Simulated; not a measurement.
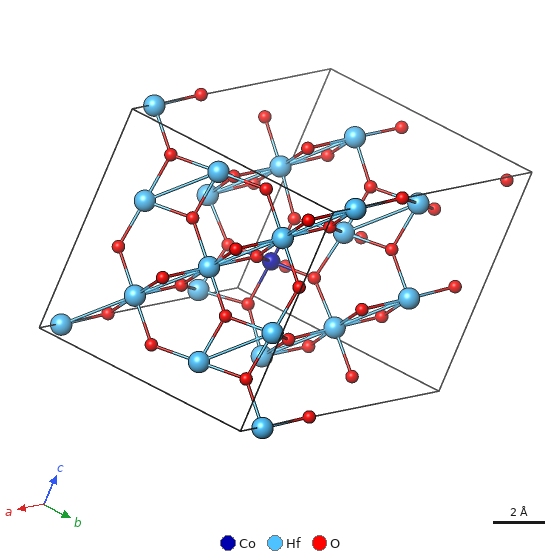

Shown here is a ball-and-stick view of the crystal, taken from a general direction. Thin lines show the supercell, with boundary atoms drawn in all their periodic places. The host is HfO2, in a cell of 48 sites, and the cell carries a charge of +1.

Spot the defect.

Cobalt on a hafnium site (a substitutional impurity). It is bonded to six O in a distorted octahedral arrangement at about 1.9 Å. Not all metal-metal contacts are counted.

Method used: DFT PBEsol, scalar-relativistic, plane waves, PAW. It ran with E_cut = 420 eV, a 2×2×2 grid in reciprocal space, Gaussian smearing of 0.01 eV, collinear spins.

Is a magnetic moment found?

Yes, 2.0 μB in the cell.

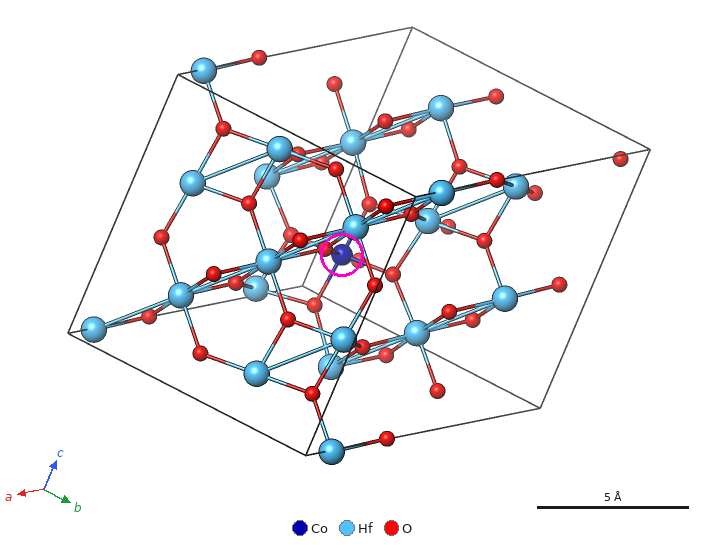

The same cell with a ring at the defect's site.

The atoms were relaxed in the host's cell with the program, DFT PBEsol, scalar-relativistic, plane waves, PAW.

Cost: the PBEsol relaxation behind this (48 atoms in its input) needed 1.8 min of wall time on 4 threads of AMD EPYC 7B13 (Zen 3), with a peak memory of 3.8 GiB. The machine was shared, and the program was a development build.
